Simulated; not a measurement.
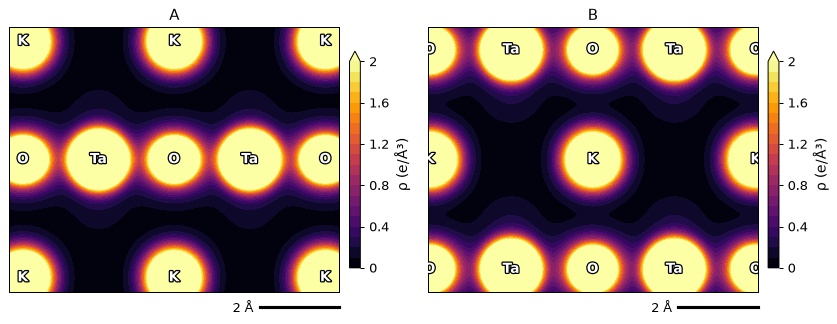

KTaO3. The valence electron density of two cells that differ in size and shape, on the (110) plane of each (indices in the axes of the calculation cell), at one length scale and on one colour scale: A has 13.3 Å³ an atom and B 12.4.

Space group P4/mmm.

Method: DFT PBE, scalar-relativistic, plane waves, PAW.

In a PAW calculation such maps are meaningful between the atoms, not at the nuclei.

The larger cell:

```xyz
5
Lattice="4.1877 0.0000 0.0000 0.0000 4.1877 0.0000 0.0000 0.0000 3.7889" Properties=species:S:1:pos:R:3 pbc="T T T"
K     2.0939    2.0939    1.8944
Ta    0.0000    0.0000    0.0000
O     2.0939    0.0000    0.0000
O     0.0000    2.0939    0.0000
O     0.0000    0.0000    1.8944
```

The smaller cell: a = 3.889 Å, b = 3.889 Å, c = 4.088 Å, α = 90.00°, β = 90.00°, γ = 90.00°.

What changes from the larger cell to the smaller?

Answer. From the larger cell to the smaller, one Ta–O contact goes from 1.89 to 2.04 Å, and the density at its midpoint from 1.1 to 0.76 e/Å³; K–O goes from 2.96 to 2.75 Å, and the density at its midpoint from 0.07 to 0.12 e/Å³; the pressure goes from 0.1 to 12 GPa; the Kohn–Sham gap goes from 1.9 eV to 2.2 eV.

Run times: of two timed runs behind this (PBE single point; inputs of 5 atoms), the shorter needed 9.3 s of wall time and the longer 11 s, on one thread of Arm Neoverse V1. Launch command: `dft run input.yaml --threads 1 --pin off --max-ram 2560MiB --backend cpu --events-out ev --progress --plain --runs-dir out`. The hosts were shared, and the program was a development build.
